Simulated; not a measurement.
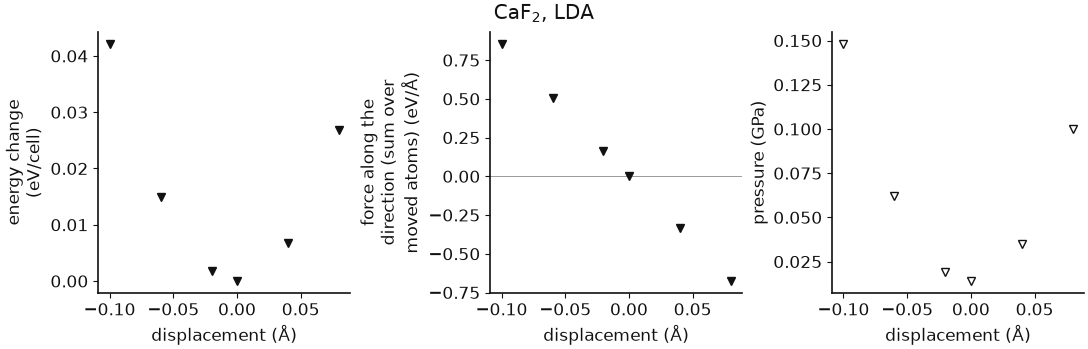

The plot gives the computed energy change, force along the direction (sum over moved atoms) and pressure against displacement for CaF₂, space group P4/mmm (No. 123).

Starting cell:
```xyz
12
Lattice="0.0000 0.0000 5.8398 -3.6198 -3.6198 2.9199 3.6198 -3.6198 2.9199" Properties=species:S:1:pos:R:3 pbc="T T T"
Ca    0.0000   -3.6198    4.3798
Ca    0.0000   -3.6198    7.2997
Ca   -3.6198   -3.6198    4.3798
Ca   -3.6198   -3.6198    7.2997
F     0.0000   -5.4297    5.8398
F     0.0000   -5.4297    8.7597
F     0.0000   -1.8099    2.9199
F     0.0000   -1.8099    5.8398
F    -1.8099   -3.6198    5.8398
F    -1.8099   -3.6198    2.9199
F     1.8099   -3.6198    5.8398
F     1.8099   -3.6198    2.9199
```

Computed with an electronic-structure code: one atom of a crystal moved along a line, all else fixed, by plane-wave density functional theory with PAW datasets, free energies less that of the undisturbed cell, pressure positive in compression; scalar-relativistic. Level: LDA, no spin polarisation.

- wave cutoff: 420 eV
- k mesh: 6×6×6
- occupations: Gaussian
- smearing width: 0.05 eV
- k shift: (0, 0, 0) (mesh steps)
- start: relaxed
- moved atom: 1
- direction: (0, −0.7783, 0.6279) (Cartesian unit vector)

Q: Is the starting structure at a minimum along this coordinate?

A: Yes: the energy rises on both sides of the starting structure, which is therefore a minimum along this path.

Q: Read off the course of the force along the direction (sum over moved atoms).

A: It falls from 0.85 eV/Å at displacement −0.10 Å to −0.68 eV/Å at 0.08 Å, and changes sign near 0.00 Å.

Q: What does the pressure do across the range?

A: It goes from 0.148 GPa at displacement −0.10 Å to 0.100 GPa at 0.08 Å, not monotonically, with a low of 0.014 GPa at 0.00 Å.

Time and hardware: 6 of the runs behind this (LDA single point; inputs of 12 atoms) took 34 to 97 s of wall time each (median 90 s), on one thread of AMD EPYC (Zen 3). Launch command: `dft run input.yaml --threads 1 --pin off --max-ram 2560MiB --backend cpu --events-out ev --progress --plain --runs-dir out`. The hosts were shared with other jobs. The program was a development build.
